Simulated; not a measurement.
Run report: LiMg, geometry relaxation (part 2 of 2)

The same run, continued: LiMg (12 atoms in the cell); DFT PBEsol, scalar-relativistic, plane waves, PAW, no spin polarisation; cutoff 420 eV, 1×1×6 k-mesh, Gaussian smearing of 0.05 eV. The structure derives from a Materials Project entry. It belongs to a series of runs on one base structure; here: wire along [1 1 1], 12 atoms a period.

Geometry of the input (Å; fractional positions):
```
13.2000  0.0000  0.0000
0.0000  14.1000  0.0000
0.0000  0.0000  5.9155
Li 0.3416  0.3287  0.0000
Li 0.3416  0.6713  0.0000
Li 0.6584  0.5000  0.0000
Li 0.5528  0.3287  0.3333
Li 0.5528  0.6713  0.3333
Li 0.4472  0.5000  0.6667
Mg 0.4472  0.5000  0.1667
Mg 0.3416  0.3287  0.5000
Mg 0.3416  0.6713  0.5000
Mg 0.6584  0.5000  0.5000
Mg 0.5528  0.3287  0.8333
Mg 0.5528  0.6713  0.8333
```

```
basis re-selected at this cell: Δ(F+E_penalty+E_count) = +2.120e-4 eV, ΔP = +0.000 GPa vs the last step (what re-selecting the basis moved, of the pressure what is left beyond the Pulay correction that the steps carried, after the strain that the cell walked since its last selection, with what the two solves' SCF thresholds leave and, on support functions, any second-order correction that the steps lacked; it is no measure of the basis error at this ecutwfc). This SCF's stress stands 3.12e-3 GPa from its target on what of the cell is left free (relax.cell.stress_tol is 3.00e-2 GPa) and its largest allowed force component is 1.31e-2 eV/Å (relax.f_tol is 2.00e-2 eV/Å): within both
WARN: The output density's exchange-correlation potential varies sharply where the density is thin. Do not read a vacuum level from v_tot or v_xc, or from such a field of the output density. On a cell that repeats whose density bears no net charge and no dipole along the vacuum's axis use v_es (v_loc + v_h of the components); under efield.dipole_correction with no amplitude use v_es + v_field, which holds any external_charges[].barrier, or the levels of the report's work_function block, which leave it out; under a non-zero efield.amplitude the vacuum is tilted and has no level; on a cell that repeats and bears such a dipole with no correction it is tilted too, and efield.dipole_correction with no amplitude gives each side of its ramp a level where efield: is served; in a cell that repeats whose density bears a net charge (total_charge, or a fill off its count) it is curved and has none; of a slab under crystal.periodic whose density bears no net charge use v_es, which has a level on each side, short of where the two are joined; of another it falls or rises all the way out and has none; of a slab beside external_charges read slab_vacuum_level instead, which it has where they leave it neutral. The grid or the basis barely resolves most such structure, and the values can differ between equally converged runs; as a rule a tighter scf.convergence.dr2_threshold does not remove it. Where the density itself ripples (under the LDA too) a higher basis.ecutwfc lessens it. The files hold the spikes' plane waves up to the density's cutoff. Files: v_tot_of_output_density and the like, and their columns of v_z.tsv (output.write_potential); v_xc_of_output_density and the like, and their columns of v_comp_z.tsv (output.write_potential_components). Measured: with its Gaussian average of σ = 0.25 Å subtracted twice, the exchange-correlation potential is over 0.1 eV at 13841 of the grid points where the equally averaged density (valence and model cores) is under 1e-3 e/Å³, and 1.59 eV at the most among them, at an averaged density of 9.7e-5 e/Å³. The input density's (outcome.potential() and, of a run that writes arrays, v_tot and v_xc) is over 0.1 eV, so measured, at 13842 points of its own thin density, 1.59 eV at the most. See output.write_potential in the manual, Limitations
SCF converged after 5 iterations
Free energy (F): -12684.908419 eV
Harris-Foulkes:  -12684.908419 eV  (|F-HF|=1.82e-12)
Internal energy: -12684.905891 eV  (E = F + TS)
E sigma→0 (E₀):  -12684.907155 eV
Entropy (-TS):   -0.002528 eV (-0.211 meV/atom)
Fermi energy:    -1.194959 eV
--- Per-component energies (eV) ---
  E_band       = -3147.460802
  E_kinetic    = 569.638772
  E_local      = -24640.160587  (includes V_loc(G=0)·N_el)
  E_nonlocal   = 381.651762
  E_hartree    = 10531.006392
  E_xc         = -220.985913
  E_vxc        = -286.322273  (∫ρ·V_xc dr)
  E_paw        = -1806.695244  (= ΣΔE_a)
  E_vpaw       = -234.281391  (= ΣTr[D̂ρ^β])
  E_aug_tail   = 0.000076  (compensation charges beyond the density's cutoff)
  E_ewald      = 2500.285679
  E_core_change = 0.353174  (= ΣΔE_core)
  E_smearing   = -0.002528  (= −TS)
  E_closure    = -0.000000  (closes the sum)
  Σ components = -12684.908419   (vs F -12684.908419, Δ=0.00e0)
--- Forces (eV/Å), atoms counted from 1 ---
  atom   1  Li    -0.00138572    -0.00207901    -0.00322771
  atom   2  Li    -0.00138572     0.00207901    -0.00322771
  atom   3  Li     0.00432752     0.00000000    -0.00896038
  atom   4  Li     0.00422759    -0.00440578     0.00048359
  atom   5  Li     0.00422759     0.00440578     0.00048359
  atom   6  Li    -0.00380225     0.00000000    -0.00164777
  atom   7  Mg     0.00381083     0.00000000    -0.00249044
  atom   8  Mg    -0.01312546    -0.01092408     0.00392951
  atom   9  Mg    -0.01312546     0.01092408     0.00392951
  atom  10  Mg     0.00422578    -0.00000000     0.00836060
  atom  11  Mg     0.00600282    -0.00153890     0.00118362
  atom  12  Mg     0.00600282     0.00153890     0.00118362
  max |Σ_I F_I| component: 3.30e-7 eV/Å
--- Stress (GPa, compression-positive) ---
       -0.037904      -0.000000       0.001005
       -0.000000      -0.006428       0.000000
        0.001005       0.000000      -0.003119
  P = ⅓ Tr σ = -0.0158 GPa (-0.158 kbar)
--- Band table (eV) ---
  k-point 0: bands = ["-77.3563", "-77.3563", "-77.0519", "-77.0347", "-77.0342", "-76.8637", "-48.2340", "-48.2340", "-47.9479", "-47.9450", "-47.8548", "-47.7875", "-44.3271", "-44.3270", "-44.2934", "-44.2934", "-44.2822", "-44.2822", "-44.0174", "-43.9972", "-43.9947", "-43.9914", "-43.9855", "-43.9714", "-43.9692", "-43.9639", "-43.9631", "-43.8129", "-43.8085", "-43.7996", "-6.5389", "-4.8338", "-4.4737", "-2.7193", "-2.6684", "-2.4686", "-2.0955", "-2.0107", "-0.9951", "-0.9701", "-0.8853", "-0.8210", "-0.6294", "-0.4741", "-0.2236", "0.4483", "0.7136", "0.8942", "0.9649", "1.1490", "1.3809"]
  k-point 1: bands = ["-77.3563", "-77.3563", "-77.0519", "-77.0347", "-77.0342", "-76.8637", "-48.2340", "-48.2340", "-47.9479", "-47.9450", "-47.8548", "-47.7875", "-44.3271", "-44.3270", "-44.2934", "-44.2934", "-44.2822", "-44.2822", "-44.0174", "-43.9973", "-43.9947", "-43.9914", "-43.9855", "-43.9714", "-43.9692", "-43.9639", "-43.9631", "-43.8129", "-43.8085", "-43.7996", "-6.4199", "-4.7270", "-4.4003", "-3.4713", "-2.6228", "-2.4318", "-2.2894", "-1.6281", "-1.5896", "-0.8855", "-0.8459", "-0.7213", "-0.5768", "-0.4008", "0.0886", "0.3314", "0.6842", "0.9489", "1.0680", "1.0953", "1.4180"]
  k-point 2: bands = ["-77.3563", "-77.3563", "-77.0519", "-77.0347", "-77.0342", "-76.8637", "-48.2340", "-48.2340", "-47.9478", "-47.9450", "-47.8548", "-47.7875", "-44.3271", "-44.3270", "-44.2934", "-44.2934", "-44.2822", "-44.2821", "-44.0173", "-43.9973", "-43.9947", "-43.9914", "-43.9855", "-43.9714", "-43.9692", "-43.9638", "-43.9631", "-43.8129", "-43.8084", "-43.7997", "-6.0721", "-4.5984", "-4.4297", "-4.0545", "-2.8754", "-2.4634", "-2.0892", "-2.0521", "-1.9328", "-0.8417", "-0.8108", "-0.5955", "-0.4100", "-0.3155", "-0.2646", "0.0984", "0.9608", "1.0945", "1.1461", "1.2877", "1.2994"]
  k-point 3: bands = ["-77.3563", "-77.3563", "-77.0519", "-77.0347", "-77.0342", "-76.8637", "-48.2340", "-48.2340", "-47.9478", "-47.9450", "-47.8548", "-47.7875", "-44.3271", "-44.3270", "-44.2934", "-44.2934", "-44.2822", "-44.2821", "-44.0173", "-43.9973", "-43.9947", "-43.9914", "-43.9855", "-43.9713", "-43.9692", "-43.9638", "-43.9631", "-43.8130", "-43.8084", "-43.7997", "-5.6717", "-5.1897", "-4.1619", "-3.9094", "-3.2911", "-2.8024", "-1.8881", "-1.7716", "-1.6648", "-1.2523", "-1.1377", "-1.0246", "-0.3259", "-0.0378", "0.0665", "0.3609", "0.5380", "0.7105", "0.7634", "1.2397", "1.5632"]
--- Relaxed structure (18 steps of the walk, 18 accepted, 1 SCFs on fresh bases) ---
  F+E_penalty+E_count = -12684.90841857 eV   max|allowed force component| = 1.313e-2 eV/Å   (the final SCF, on the basis selected at the relaxed cell)
  cell:  # Å, volume = 1051.0016 Å³
    - [13.2, 0.0, -1.7161958050614683e-112]
    - [0.0, 14.1, 0.0]
    - [-7.691051094529266e-113, 0.0, 5.64690288035342]
  atoms:
    - { symbol: Li, position: [0.31712086628207276, 0.3909928695174705, -0.005777432616064291] }
    - { symbol: Li, position: [0.31712086628207276, 0.6090071304825289, -0.005777432616064291] }
    - { symbol: Li, position: [0.695794163569624, 0.49999999999999994, 0.062718786483014] }
    - { symbol: Li, position: [0.6017574062290272, 0.31979252146922765, 0.3254155766671941] }
    - { symbol: Li, position: [0.6017574062290272, 0.6802074785307721, 0.3254155766671941] }
    - { symbol: Li, position: [0.2768193533307489, 0.49999999999999994, 0.5176489777594602] }
    - { symbol: Mg, position: [0.48091795887669614, 0.49999999999999994, 0.2956347085044802] }
    - { symbol: Mg, position: [0.38387418278045976, 0.31791089310129034, 0.4689974875350837] }
    - { symbol: Mg, position: [0.38387418278045976, 0.6820891068987092, 0.4689974875350837] }
    - { symbol: Mg, position: [0.6802469657829996, 0.49999999999999994, 0.5557999064037947] }
    - { symbol: Mg, position: [0.5247294602284058, 0.3878461315849769, 0.8287965121384111] }
    - { symbol: Mg, position: [0.5247294602284058, 0.612153868415023, 0.8287965121384111] }
--- Löwdin populations: 12 sites ---
  site symbol       q [e]
     0     Li      2.9285
     1     Li      2.9285
     2     Li      3.0035
     3     Li      2.8841
     4     Li      2.8841
     5     Li      3.0561
     6     Mg      9.5954
     7     Mg      9.5092
     8     Mg      9.5092
     9     Mg      9.5003
    10     Mg      9.4817
    11     Mg      9.4817
  spilling = 0.041508 (of n_electrons = 78.000000)
```

File populations.tsv
```
# site	symbol	l	j	q
# orbitals = lowdin
# n_electrons = 78.000000
# spilling = 0.041508
0	Li	0_1S	-	1.992986
0	Li	0_2S	-	0.935522
1	Li	0_1S	-	1.992986
1	Li	0_2S	-	0.935522
2	Li	0_1S	-	1.993863
2	Li	0_2S	-	1.009643
3	Li	0_1S	-	1.996383
3	Li	0_2S	-	0.887704
4	Li	0_1S	-	1.996383
4	Li	0_2S	-	0.887704
5	Li	0_1S	-	1.993071
5	Li	0_2S	-	1.063018
6	Mg	0_2S	-	1.998849
6	Mg	0_3S	-	1.596562
6	Mg	1_2P	-	5.999944
7	Mg	0_2S	-	1.998173
7	Mg	0_3S	-	1.511136
7	Mg	1_2P	-	5.999924
8	Mg	0_2S	-	1.998173
8	Mg	0_3S	-	1.511136
8	Mg	1_2P	-	5.999924
9	Mg	0_2S	-	1.997719
9	Mg	0_3S	-	1.502666
9	Mg	1_2P	-	5.999884
10	Mg	0_2S	-	1.998230
10	Mg	0_3S	-	1.483573
10	Mg	1_2P	-	5.999933
11	Mg	0_2S	-	1.998230
11	Mg	0_3S	-	1.483573
11	Mg	1_2P	-	5.999933
```

Trajectory as extended XYZ (Å, eV, eV/Å), 8 of the 19 frames kept, from step=1 to step=19
```
12
Lattice="13.2000 0.0000 0.0000 0.0000 14.1000 0.0000 0.0000 0.0000 5.9155" Properties=species:S:1:pos:R:3:forces:R:3 step=1 energy=-12683.96601 pressure_GPa=-0.06
Li    4.5085    4.6350    0.0000   -0.0682   0.0144  -0.0478
Li    4.5085    9.4650    0.0000   -0.0682  -0.0144  -0.0478
Li    8.6915    7.0500    0.0000    0.2026   0.0000   0.0587
Li    7.2972    4.6350    1.9718    0.0255   0.0092  -0.0323
Li    7.2972    9.4650    1.9718    0.0255  -0.0092  -0.0323
Li    5.9028    7.0500    3.9437   -0.1229   0.0000   0.1048
Mg    5.9028    7.0500    0.9859    0.0815   0.0000   0.1062
Mg    4.5085    4.6350    2.9578    0.1836   0.2073   0.0689
Mg    4.5085    9.4650    2.9578    0.1836  -0.2073   0.0689
Mg    8.6915    7.0500    2.9578   -0.1251   0.0000   0.0878
Mg    7.2972    4.6350    4.9296   -0.1590   0.2681  -0.1675
Mg    7.2972    9.4650    4.9296   -0.1590  -0.2681  -0.1675
12
Lattice="13.2000 0.0000 0.0000 0.0000 14.1000 0.0000 0.0000 0.0000 6.0021" Properties=species:S:1:pos:R:3:forces:R:3 step=4 energy=-12684.40092 pressure_GPa=-0.03
Li    4.3453    4.9018   -0.0856   -0.0441   0.0289   0.0053
Li    4.3453    9.1982   -0.0856   -0.0441  -0.0289   0.0053
Li    9.0545    7.0500    0.1619    0.0157   0.0000   0.0003
Li    7.4585    4.5492    1.9237    0.0478  -0.0270   0.0109
Li    7.4585    9.5508    1.9237    0.0478   0.0270   0.0109
Li    5.4852    7.0500    4.2410   -0.1137   0.0000  -0.0220
Mg    6.1093    7.0500    1.1309    0.0309   0.0000   0.0535
Mg    4.6408    4.8584    2.9171    0.0505  -0.0195  -0.0264
Mg    4.6408    9.2416    2.9171    0.0505   0.0195  -0.0264
Mg    8.5302    7.0500    3.1570    0.0045   0.0000   0.0261
Mg    7.1715    4.9173    4.9043   -0.0228   0.0429  -0.0187
Mg    7.1715    9.1827    4.9043   -0.0228  -0.0429  -0.0187
12
Lattice="13.2000 0.0000 0.0000 0.0000 14.1000 0.0000 0.0000 0.0000 5.9342" Properties=species:S:1:pos:R:3:forces:R:3 step=6 energy=-12684.53458 pressure_GPa=-0.07
Li    4.1647    5.0084   -0.0934   -0.0302  -0.0089   0.0248
Li    4.1647    9.0916   -0.0934   -0.0302   0.0089   0.0248
Li    9.1209    7.0500    0.1925   -0.0073   0.0000  -0.0067
Li    7.6874    4.5008    1.9109    0.0464   0.0120  -0.0028
Li    7.6874    9.5992    1.9109    0.0464  -0.0120  -0.0028
Li    5.0959    7.0500    4.1696   -0.0639   0.0000  -0.1102
Mg    6.1603    7.0500    1.1785   -0.0545   0.0000   0.0587
Mg    4.8042    4.6941    2.8190    0.0450  -0.0162   0.0058
Mg    4.8042    9.4059    2.8190    0.0450   0.0162   0.0058
Mg    8.5790    7.0500    3.1524    0.0184   0.0000  -0.0055
Mg    7.0712    5.0607    4.8636   -0.0076   0.0508   0.0041
Mg    7.0712    9.0393    4.8636   -0.0076  -0.0508   0.0041
12
Lattice="13.2000 0.0000 0.0000 0.0000 14.1000 0.0000 0.0000 0.0000 5.7249" Properties=species:S:1:pos:R:3:forces:R:3 step=9 energy=-12684.71797 pressure_GPa=-0.01
Li    4.0411    5.0994   -0.0006    0.0389   0.0239   0.0312
Li    4.0411    9.0006   -0.0006    0.0389  -0.0239   0.0312
Li    9.1766    7.0500    0.1546    0.0143   0.0000  -0.0192
Li    7.8979    4.5125    1.8237   -0.0128  -0.0077  -0.0139
Li    7.8979    9.5875    1.8237   -0.0128   0.0077  -0.0139
Li    4.5699    7.0500    3.7746   -0.1029   0.0000  -0.0670
Mg    6.1010    7.0500    1.3361    0.0307   0.0000   0.0510
Mg    5.0148    4.4786    2.7143   -0.0166  -0.0290  -0.0177
Mg    5.0148    9.6214    2.7143   -0.0166   0.0290  -0.0177
Mg    8.7619    7.0500    2.9811    0.0175   0.0000   0.0348
Mg    6.9471    5.3610    4.6974    0.0107   0.0397   0.0006
Mg    6.9471    8.7390    4.6974    0.0107  -0.0397   0.0006
12
Lattice="13.2000 0.0000 0.0000 0.0000 14.1000 0.0000 0.0000 0.0000 5.6993" Properties=species:S:1:pos:R:3:forces:R:3 step=11 energy=-12684.78407 pressure_GPa=0.01
Li    4.1324    5.2085    0.0620    0.0316   0.0520   0.0638
Li    4.1324    8.8915    0.0620    0.0316  -0.0520   0.0638
Li    9.2214    7.0500    0.1868   -0.0410   0.0000  -0.1802
Li    7.8771    4.5067    1.7781   -0.0089  -0.0119  -0.0351
Li    7.8771    9.5933    1.7781   -0.0089   0.0119  -0.0351
Li    4.2460    7.0500    3.5492   -0.1124   0.0000  -0.0825
Mg    6.2056    7.0500    1.5018    0.0130   0.0000  -0.0948
Mg    5.0390    4.4141    2.7515   -0.1065  -0.0447  -0.1053
Mg    5.0390    9.6859    2.7515   -0.1065   0.0447  -0.1053
Mg    8.8663    7.0500    2.9353    0.0410   0.0000   0.2641
Mg    6.8876    5.4546    4.6202    0.1334   0.1354   0.1233
Mg    6.8876    8.6454    4.6202    0.1334  -0.1354   0.1233
12
Lattice="13.2000 0.0000 0.0000 0.0000 14.1000 0.0000 0.0000 0.0000 5.6950" Properties=species:S:1:pos:R:3:forces:R:3 step=14 energy=-12684.89214 pressure_GPa=-0.04
Li    4.2138    5.4729    0.0950    0.0023  -0.0033  -0.0331
Li    4.2138    8.6271    0.0950    0.0023   0.0033  -0.0331
Li    9.2044    7.0500    0.2495   -0.0042   0.0000  -0.0016
Li    7.8646    4.4929    1.7672    0.0059   0.0027   0.0077
Li    7.8646    9.6071    1.7672    0.0059  -0.0027   0.0077
Li    3.8415    7.0500    3.1475   -0.0294   0.0000  -0.0099
Mg    6.3393    7.0500    1.6277   -0.0127   0.0000   0.0217
Mg    5.0198    4.4188    2.7455    0.0061   0.0229  -0.0087
Mg    5.0198    9.6812    2.7455    0.0061  -0.0229  -0.0087
Mg    8.9928    7.0500    3.0580   -0.0086   0.0000   0.0183
Mg    6.9186    5.5046    4.6394    0.0132  -0.0186   0.0197
Mg    6.9186    8.5954    4.6394    0.0132   0.0186   0.0197
12
Lattice="13.2000 0.0000 0.0000 0.0000 14.1000 0.0000 0.0000 0.0000 5.6712" Properties=species:S:1:pos:R:3:forces:R:3 step=16 energy=-12684.90452 pressure_GPa=-0.05
Li    4.2242    5.5218   -0.0257   -0.0155  -0.0040  -0.0126
Li    4.2242    8.5782   -0.0257   -0.0155   0.0040  -0.0126
Li    9.1935    7.0500    0.3516    0.0036   0.0000   0.0090
Li    7.9230    4.4997    1.8354    0.0015   0.0058   0.0031
Li    7.9230    9.6003    1.8354    0.0015  -0.0058   0.0031
Li    3.5573    7.0500    2.8967    0.0594   0.0000   0.0071
Mg    6.3601    7.0500    1.6927   -0.0342   0.0000  -0.0030
Mg    5.0476    4.4907    2.6900   -0.0052   0.0145   0.0007
Mg    5.0476    9.6093    2.6900   -0.0052  -0.0145   0.0007
Mg    9.0068    7.0500    3.1506   -0.0117   0.0000  -0.0205
Mg    6.9520    5.4707    4.6873    0.0106   0.0017   0.0125
Mg    6.9520    8.6293    4.6873    0.0106  -0.0017   0.0125
12
Lattice="13.2000 0.0000 0.0000 0.0000 14.1000 0.0000 0.0000 0.0000 5.6469" Properties=species:S:1:pos:R:3:forces:R:3 step=19 energy=-12684.90842 pressure_GPa=-0.02
Li    4.1860    5.5130   -0.0326   -0.0014  -0.0021  -0.0032
Li    4.1860    8.5870   -0.0326   -0.0014   0.0021  -0.0032
Li    9.1845    7.0500    0.3542    0.0043   0.0000  -0.0090
Li    7.9432    4.5091    1.8376    0.0042  -0.0044   0.0005
Li    7.9432    9.5909    1.8376    0.0042   0.0044   0.0005
Li    3.6540    7.0500    2.9231   -0.0038   0.0000  -0.0016
Mg    6.3481    7.0500    1.6694    0.0038   0.0000  -0.0025
Mg    5.0671    4.4825    2.6484   -0.0131  -0.0109   0.0039
Mg    5.0671    9.6175    2.6484   -0.0131   0.0109   0.0039
Mg    8.9793    7.0500    3.1385    0.0042   0.0000   0.0084
Mg    6.9264    5.4686    4.6801    0.0060  -0.0015   0.0012
Mg    6.9264    8.6314    4.6801    0.0060   0.0015   0.0012
```

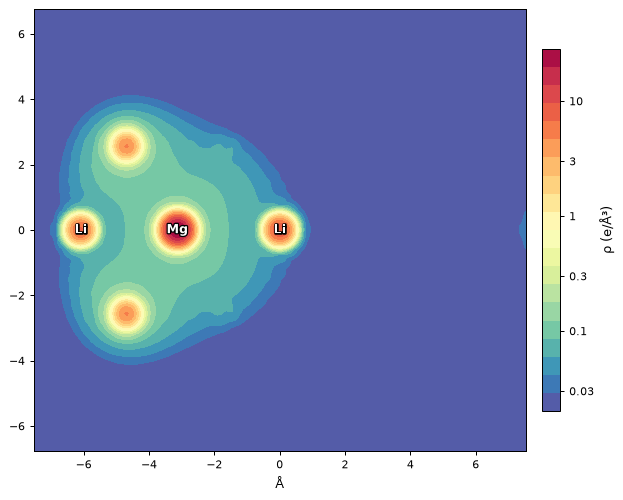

Figure 1. Valence charge density (pseudo) on the (101) plane of the calculation cell, a cut from vacuum to vacuum. The section cuts through Li and Mg sites. Li–Mg (2.97 Å): ρ is about 0.09 e/Å³ halfway, with its minimum of 0.07 e/Å³ about 1.0 Å from Li. The density dies away to nearly zero in the vacuum. The plotted fields are those of the smooth pseudo-waves, so they aren't physical inside the PAW spheres.

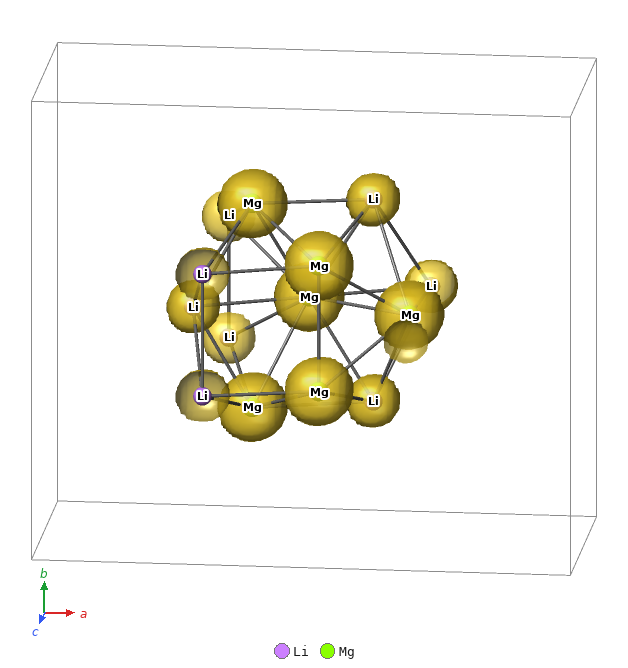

Figure 2. Isosurface of the valence electron density at 0.2 e/Å³ (yellow), seen from the side, at a tilt. Sticks mark near contacts. At this value the density breaks into separate islands; it holds about 75 % of the electrons treated as valence (semicore included). It is pinched off along the Li–Mg (2.79 Å), Mg–Mg (2.93 Å), Li–Li (3.07 Å) and Li–Mg (2.87 Å) contacts. On the grid the lowest density along these lines, outside the cores, is 0.09 e/Å³ (Li–Mg, 2.79 Å), 0.12 e/Å³ (Mg–Mg, 2.93 Å), 0.05 e/Å³ (Li–Li, 3.07 Å) and 0.08 e/Å³ (Li–Mg, 2.87 Å).

Results in brief

- outcome: converged
- electrons treated: 78
- free energy: −12684.9084 eV
- Fermi energy: −1.195 eV
- gap on the k-point mesh: none (metallic)
- final volume: 1051.00 Å³
- largest force (length of the vector) at the end: 0.018 eV/Å
- hardware: 4 threads of AMD EPYC (Zen 5), 16 GiB of memory available, shared host
- wall time: 40 s (CPU time 2.1 min)
- peak memory: 1.4 GiB

Remarks

The program warns: the exchange-correlation potential is rough where the density is thin.
